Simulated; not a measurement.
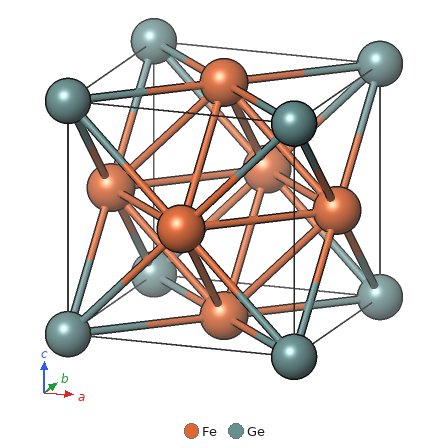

System: Fe₃Ge, space group Pm-3m (No. 221). The picture shows the cell.

Starting cell:
```xyz
4
Lattice="3.6605 0.0000 0.0000 0.0000 3.6605 0.0000 0.0000 0.0000 3.6605" Properties=species:S:1:pos:R:3 pbc="T T T"
Fe    0.0000    1.8303    1.8303
Fe    1.8303    1.8303    0.0000
Fe    1.8303    0.0000    1.8303
Ge    0.0000    0.0000    0.0000
```

Computed with an electronic-structure code: several magnetic starts of one crystal ranked with cell and atoms relaxed in each order, signs over the magnetic atoms (u up, d down); plane-wave DFT of a periodic cell. Level: PBE.

- cell charge: 0 e
- exact exchange fraction: 0
- potentials: PAW default
- wave cutoff: 420 eV
- k mesh: 12x12x12
- occupation rule: Gaussian
- occupation width: 0.1 eV

Predict the energy above the lowest of each magnetic start. The cases: non-magnetic; ferromagnetic.

Among these starts the lowest is ferromagnetic; non-magnetic is 300 meV/atom higher. The largest site moment, in μB, is 0.0 for non-magnetic and 2.2 for ferromagnetic. The final order is non-magnetic for non-magnetic and ferromagnetic for ferromagnetic.

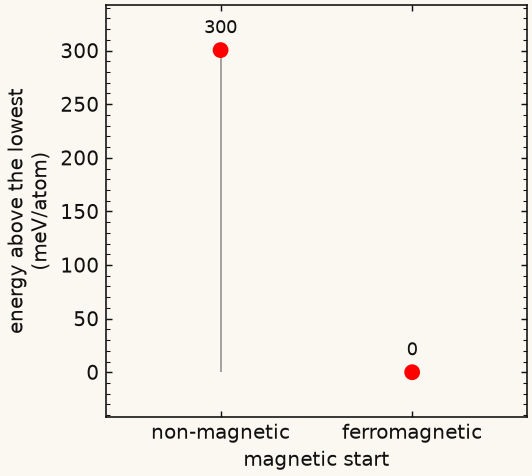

Timing: of two timed runs behind this (PBE cell relaxation; inputs of 4 atoms), the shorter needed 49 s of wall time and the longer 2.4 min, on one thread of Arm Neoverse V1. Launch command: `dft run input.yaml --threads 1 --pin off --max-ram 2560MiB --backend cpu --events-out ev --progress --plain --runs-dir out`. The hosts were shared, and the program was a development build.
